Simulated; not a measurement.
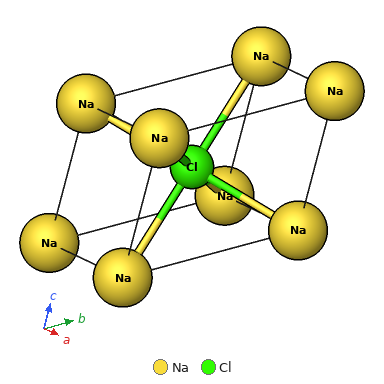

System: NaCl, space group Fm-3m (No. 225). The picture shows the cell.

Structure:
```yaml
crystal:
  lattice:
    - [0.00000, 2.83175, 2.83175]
    - [2.83175, 0.00000, 2.83175]
    - [2.83175, 2.83175, 0.00000]
  atoms:
    - { symbol: Na, position: [0.00000, 0.00000, 0.00000] }
    - { symbol: Cl, position: [0.50000, 0.50000, 0.50000] }
```

Computed with an electronic-structure code: all atoms of one element of a crystal moved along a line, all else fixed, by plane-wave density functional theory with PAW datasets, free energies less that of the undisturbed cell; scalar-relativistic. Level: PBEsol, no spin polarisation.

- wave cutoff: 420 eV
- k mesh: 8×8×8
- occupations: Gaussian
- smearing width: 0.05 eV
- k shift: (0, 0, 0) (mesh steps)
- start: as given
- moved element: Cl
- direction: (0.7071, −0.7071, 0) (Cartesian unit vector)

The points at displacement −0.375, −0.125, 0.25 and 0.5 follow from computed ones by symmetry.

What does the calculation give for the energy change against displacement? The displacement takes the values −0.5000, −0.3750, −0.2500, −0.1250, 0.0000, 0.0625, 0.1250, 0.1875, 0.2500, 0.3125, 0.3750, 0.4375, 0.5000 Å.

The energy rises on both sides of the starting structure, which is therefore a minimum along this path. The energy change is 0.1707 eV/cell at displacement −0.5000 Å and 0.1707 eV/cell at 0.5000 Å; the lowest computed point is at displacement 0.0000 Å (0.0000 eV/cell). The harmonic force constant k (E = k x²/2 near the start) is 1.2 eV/Å².

| displacement (Å) | energy change (eV/cell) |
| --- | --- |
| −0.5000 | 0.1707 |
| −0.3750 | 0.0910 |
| −0.2500 | 0.0388 |
| −0.1250 | 0.0094 |
| 0.0000 | 0.0000 |
| 0.0625 | 0.0023 |
| 0.1250 | 0.0094 |
| 0.1875 | 0.0215 |
| 0.2500 | 0.0388 |
| 0.3125 | 0.0618 |
| 0.3750 | 0.0910 |
| 0.4375 | 0.1271 |
| 0.5000 | 0.1707 |

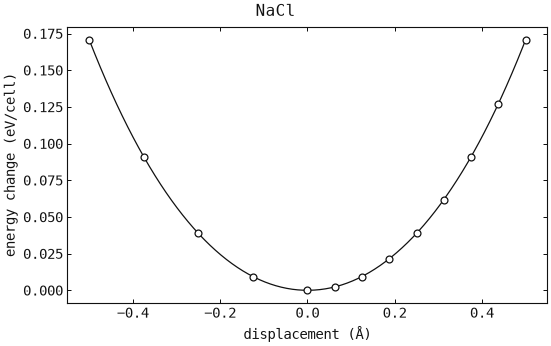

Note: reference crystal is not relaxed.

Time and hardware: 9 of the runs behind this (PBEsol single point; inputs of 2 atoms) took 0.87 to 4.8 s of wall time each (median 4.3 s), on one thread of Arm Neoverse V1 or Arm Neoverse V2. Launch command: `dft run input.yaml --threads 1 --pin off --max-ram 2560MiB --backend cpu --events-out ev --progress --plain --runs-dir out`. The hosts were shared, so the times are rough. The program was a development build.
